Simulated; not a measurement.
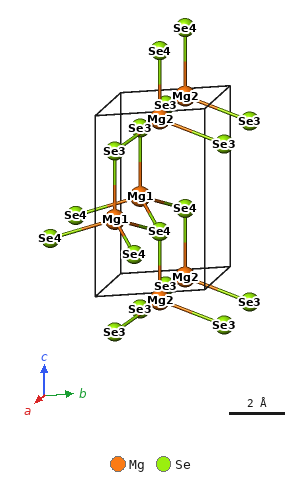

Crystalline MgSe (P6_3mc): the cell is strained equally along x and y and separately along z, with the atoms kept at their fractional coordinates. x, y and z are the Cartesian axes of the input. The picture shows the reference cell. Style: ball-and-stick. Shown: the cell of the calculation, repeated 2 × 1 × 1 with one cell outlined, slightly off an axis.

Theory: DFT PBE, scalar-relativistic, plane waves, PAW. Set-up: plane-wave cutoff 420 eV; k-point mesh 6 × 6 × 4; occupations gaussian; smearing width 0.05 eV; no spin polarisation. Energies (free energies at the smearing named) are counted from the cell as listed in its source, which wasn't relaxed.

```xyz
4
Lattice="4.2215 0.0000 0.0000 -2.1107 3.6559 0.0000 0.0000 0.0000 6.8167" Properties=species:S:1:pos:R:3 pbc="T T T"
Mg    2.1107    1.2186    3.3969
Mg    0.0000    2.4373    6.8052
Se    2.1107    1.2186    5.9761
Se    0.0000    2.4373    2.5678
```

> Predict the energy profile on a grid with rows −0.030, −0.015, 0.000, 0.015, 0.030 and columns −0.030, −0.015, 0.000, 0.015, 0.030 (strain along x and y; strain along z).

Rows: strain along x and y; columns: strain along z; values in meV/atom.

```csv
,−0.030,−0.015,0.000,0.015,0.030
−0.030,52.2,39.7,31.8,27.8,27.3
−0.015,27.6,16.8,10.5,8.2,9.2
0.000,13.9,4.7,0.0,−0.9,1.6
0.015,9.9,2.2,−1.1,−0.6,3.3
0.030,14.3,8.0,6.0,7.9,13.0
```

In pairs of (strain along x and y; strain along z): the lowest computed point lies at (0.015, 0.000) (−1.1 meV/atom), the highest at (−0.030, −0.030) (52.2 meV/atom). The valley is tilted: raising the in-plane strain is made harder by raising the strain along z (cross term 0.23 of the geometric mean of the two curvatures). Over the ranges scanned the energy rises more along the first axis, the in-plane strain. The pressure runs from −2.6 GPa at (0.030, 0.030) to 6.6 GPa at (−0.030, −0.030).

Time and hardware: 25 of the runs behind this (PBE single point; inputs of 4 atoms) took 2.3 to 2.8 s of wall time each (median 2.6 s), on one thread (processor not recorded). The program was a development build.
